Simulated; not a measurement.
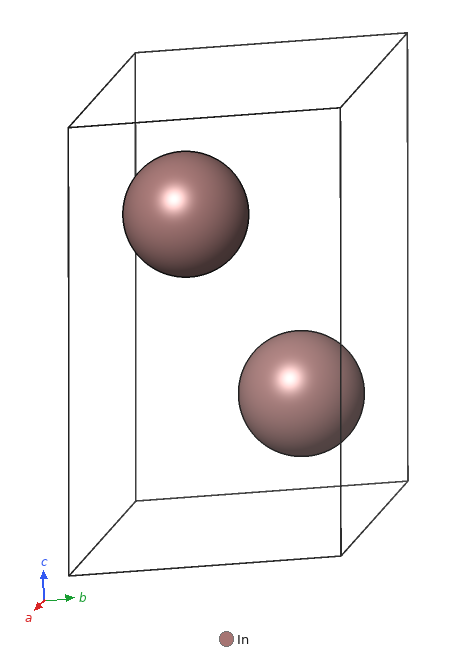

View slightly off an axis, drawn as a spheres-only model. Lines trace the edges of the unit cell.

Cell parameters: a = 3.44 Å, b = 3.44 Å, c = 5.69 Å, α = 90.33°, β = 89.72°, γ = 119.38°.

Q: How many atoms count towards one cell?

A: 2 (indium), counting shared atoms by their share.

Q: Which higher symmetry does the arrangement come close to?

A: Strictly the space group is P-1 (No. 2, within 0.01 Å). It is a distorted form of a primitive hexagonal structure, space group P6_3/mmc (No. 194) within 0.45 Å: hexagonal close-packed (Mg type).

The model was built from a structure listed in the Materials Project. The cell was then strained or its atoms displaced on purpose. It was run through an electronic-structure code as a DFT input.

The PBE single point behind this (2 atoms in its input) took 26 s of wall time on one thread (processor not recorded). The program was a development build.
